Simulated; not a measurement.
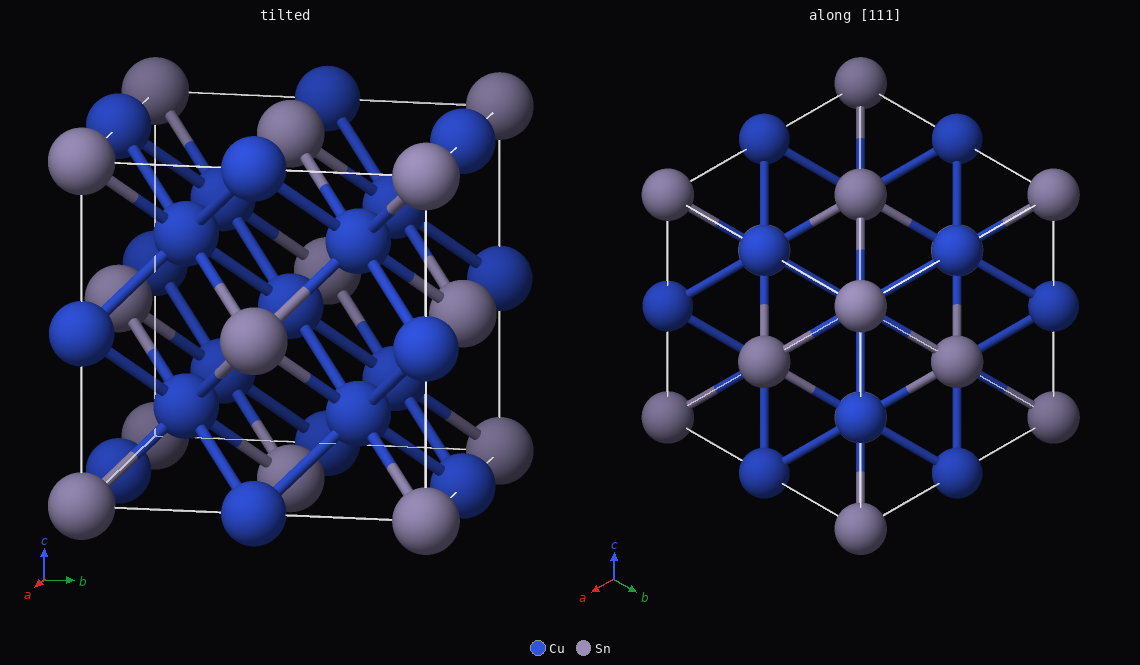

Ball-and-stick drawing of the structure, looking slightly off an axis and along [111]. One conventional unit cell is framed, with atoms on its boundary repeated.

What can be read from this drawing?

Formula: Cu₃Sn. Space group: Fm-3m (No. 225). Lattice: face-centred cubic. The structure is of the kind named D0₃ (BiF₃ or Fe₃Al type). Atoms per cell: 16 (12 Cu, 4 Sn). Sn is linked to eight Cu in a cubic arrangement. Cu takes two kinds of site: 4b with eight Cu in a cubic arrangement; 8c with four Cu and four Sn in a cubic arrangement. The bonds build a three-dimensional framework.

The structure was taken from a structure listed in the Materials Project. Earlier steps of the study may have refined or changed the cell and positions. It was run through an electronic-structure code as a DFT input.

Run time: the PBEsol single point behind this (12 atoms in its input) took 31 s of wall time on 2 threads of Intel Xeon 6975P-C (Granite Rapids), with a peak memory of 1.5 GiB. The host was shared with other jobs. The program was a development build.
